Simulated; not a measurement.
Al3GaN4 (8 atoms in the cell), run with an electronic-structure code.

```
crystal:
  lattice:
    - [5.0830036552, 0.0, -0.0001787476]
    - [0.0, 3.3086087596, 0.0]
    - [-0.0035781495, 0.0, 5.4553981688]
  atoms:
    - { symbol: Al, position: [0.5001730937, 0.5, 0.1672992374] }
    - { symbol: Al, position: [0.0006527181, 0.5, 0.8350343132] }
    - { symbol: Al, position: [0.0009449671, 0.0, 0.3314836933] }
    - { symbol: Ga, position: [0.4994078364, 0.0, 0.6662203238] }
    - { symbol: "N", position: [0.1100961161, 0.0, 0.6662733443] }
    - { symbol: "N", position: [0.1228290361, 0.5, 0.1671683463] }
    - { symbol: "N", position: [0.6258355402, 0.5, 0.841234153] }
    - { symbol: "N", position: [0.6236596923, 0.0, 0.3252875887] }
basis:
  ecutwfc: 30
kpoints:
  mp_grid: { grid: [6, 8, 4] }
hamiltonian:
  xc: pbe
scf:
  occupations: { method: gaussian, width: 0.05 }
  max_iter: 60
output:
  forces: true
  eigenvalues: true
  stress: true
```

Run as:
```bash
dft run input.yaml --threads 2 --pin off --max-ram 5120MiB --backend cpu --events-out ev --progress --plain --runs-dir out
```

> Will this run converge, and how?

It converged, after 12 iterations. The residual comes down, with one marked jump up, by a factor of about 3, at step 9. From the first spectrum the program read the system as a metal and chose the LDOS preconditioner. The input holds a fault (a cutoff far too low). The SCF closed all the same, which doesn't make the results meaningful for the real system.

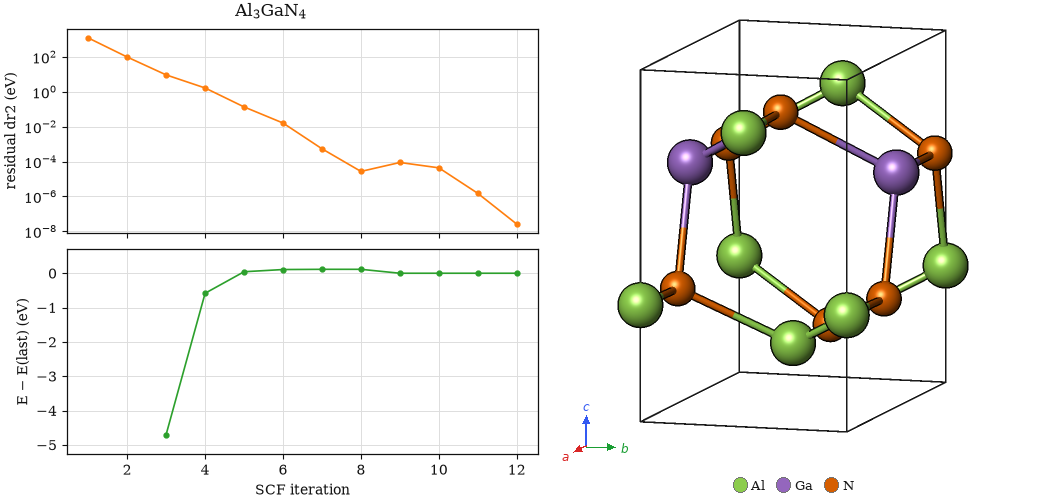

Beside the plot: the structure in its conventional cell.

SCF iterations of a calculation: density residual dr2, Harris–Foulkes energy less its last value. The starting density is a sum of atomic densities corrected by a trained network. The first two energies lie far off the scale and aren't drawn.

Time and hardware: the run behind this (8 atoms in its input) needed 1.1 s of wall time on 2 threads of Intel Xeon at 2.7 GHz, with a peak memory of 0.29 GiB. The host was shared with other jobs. The program was a development build.
